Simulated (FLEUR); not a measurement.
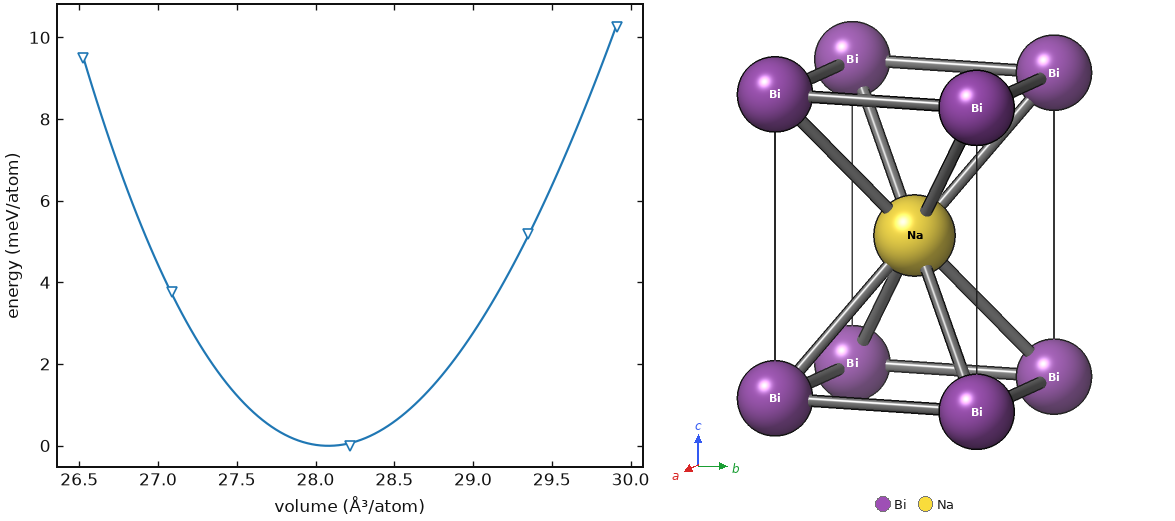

The figure shows the energy against volume for NaBi, space group P4/mmm (No. 123). The conventional cell is drawn beside the plot.

Cell as given: a = 3.405 Å, b = 3.405 Å, c = 4.867 Å, α = 90.00°, β = 90.00°, γ = 90.00°; 2 atoms.

Computed with FLEUR MaX-R8.1 (later development tree): all-electron LAPW DFT, no spin polarisation; energies at scaled volumes of the given cell, shape and fractions fixed, counted from the fit's minimum, third-order Birch-Murnaghan fit. Level: AM05.

- k mesh: 8×8×6
- occupations: Fermi–Dirac
- smearing width: 0.05 eV
- potentials: all electron
- program settings: basis FLAPW, kmax 4.1 1/bohr

What equilibrium volume and bulk modulus follow from the curve?

Answer. A third-order Birch–Murnaghan fit gives V0 = 28.08 Å³/atom, B0 = 31.5 GPa and B′ = 5.1.

Note: spin-orbit coupling left out, heavy elements; shape and atomic fractions are frozen while scaling, which makes layered, chain and framework solids too stiff.
